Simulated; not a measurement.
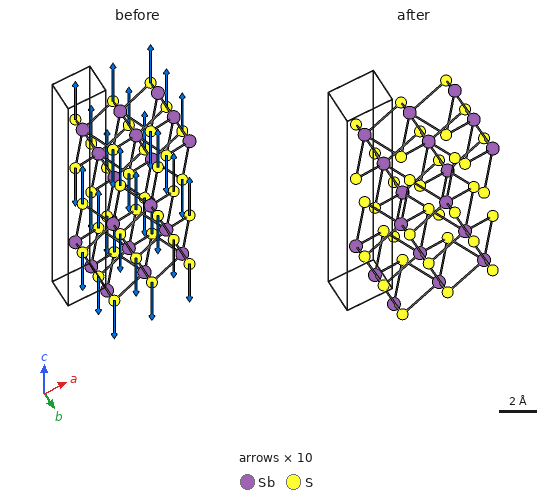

The structure of solid SbS₂ (a generated structure, set up in P6_3/mmc) (coarse preliminary run) before (left) and after (right) a relaxation, at one scale. The blue arrows give the displacements (the part carried along by the change of the cell is left out), magnified 10 times.

A ball-and-stick model of the cell of the calculation, repeated 3 × 3 × 1 with one cell outlined, seen from a free direction.

Case: W → Sb on all its sites, cell and atoms relaxed.

All numbers below come from DFT PBEsol, scalar-relativistic, plane waves, PAW. Set-up: plane-wave cutoff 420 eV; k-point mesh 6 × 6 × 2; occupations gaussian; smearing width 0.1 eV; no spin polarisation; cell and atoms relaxed; force threshold 0.05 eV/Å; at most 60 steps.

What changed between the two?

After 7 accepted moves (9 points after the start) the energy has fallen by 8.452 eV per cell of the calculation. Largest force component: 7.7 eV/Å at the start, 0.019 eV/Å at the end. The pressure goes from 72.03 to 0.13 GPa. At 2 points the geometry stayed and the basis and grid were re-selected for the new cell (energy shift of 85.9 meV per cell of the calculation at most each time). The largest moves relative to the cell, 0.24 Å, are those of S atoms. Sb stays in place. Cell: a = b 3.016 → 3.614 Å (+19.8 %), c 12.179 → 11.692 Å (−4.0 %). Volume +37.8 %. Some distances before and after: S–Sb 2.300 → 2.680 Å. Bond angles that change, for instance: S–Sb–S 81.6° → 77.8°, Sb–S–Sb 81.9° → 84.8°, S–Sb–S 81.9° → 84.8°. The space group stays P6_3/mmc (No. 194). Cost: 26 s on 1 thread of Oxide Virtual Turin-like Processor (Zen 5), on a shared host, peak memory 0.44 GiB.

Limits of the set-up: without a dispersion correction the spacing of layers or molecules that only dispersion holds together is unreliable.
